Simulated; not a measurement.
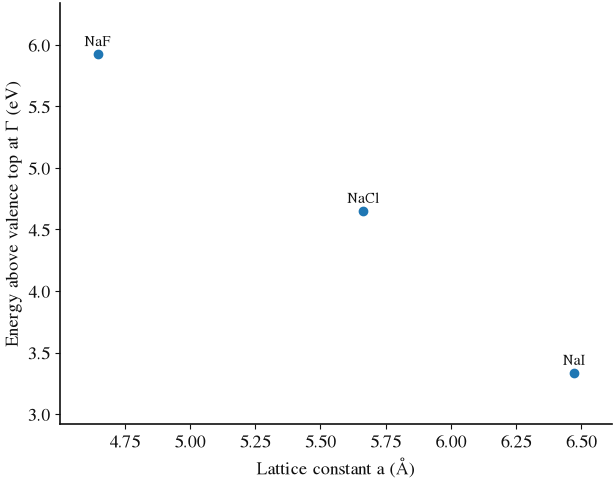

Lowest conduction level at Γ, counted from the valence-band top at Γ, for three rocksalt crystals against the lattice constant, each in its database cell. All by LAPW with LDA, without spin-orbit coupling, no moments; potentials: all-electron LAPW.

How does the value at Γ change from F to I?

NaF 5.92, NaCl 4.65 and NaI 3.33 eV: it falls at each step to the heavier element.

| compound | a (Å) | k mesh | Γ (eV) |
| --- | --- | --- | --- |
| NaF | 4.647 | 10×10×10 | 5.92 |
| NaCl | 5.663 | 8×8×8 | 4.65 |
| NaI | 6.473 | 8×8×8 | 3.33 |

LDA, GGA and most meta-GGA functionals understate gaps. NaI: spin-orbit coupling is left out, which matters for I.

Cost: 3 timed runs behind this needed 6 to 8.5 s of wall time each, on one thread of Arm Neoverse V2 or Intel Xeon Platinum 8488C (Sapphire Rapids), where recorded. Some shared hosts; development build.
